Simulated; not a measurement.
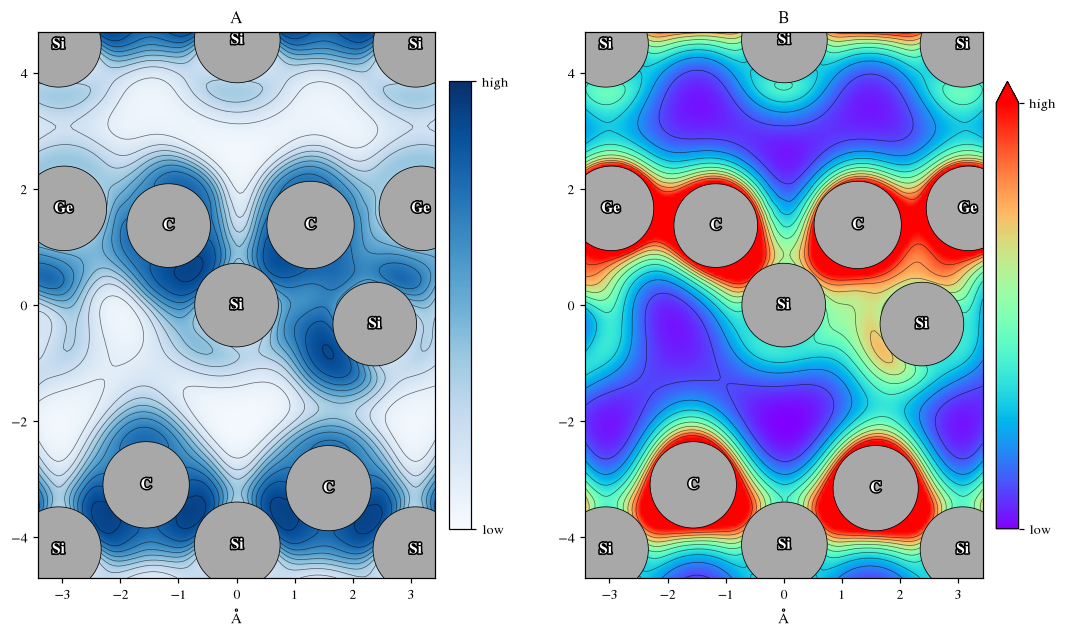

Si8GeC8 (cell with a defect): 2 fields on the (101̄) plane of the calculation cell, with unlabelled colour scales. Grey discs cover the atomic cores.

PAW files of the earlier set (soft_1).

Level of theory: DFT PBE, scalar-relativistic, plane waves, PAW.

Question: Match the panels to the quantities (electron localisation function and valence pseudo-density).

Answer: Panel A: electron localisation function. Panel B: valence pseudo-density. From the grid: Si–C (1.80 Å): ρ is about 0.96 e/Å³ halfway; the ELF peaks at about 0.90 between the atoms. Ge–C (1.82 Å): ρ is about 0.98 e/Å³ halfway; the ELF peaks at about 0.70 in the valence shell of C, 0.7 Å from its nucleus, and is about 0.60 at the midpoint.

The PBE relaxation behind this (17 atoms in its input) took 91 s (wall time) on one thread of Arm Neoverse V1, with a peak memory of 0.45 GiB. The host was shared, so the time is rough. The program was a development build.
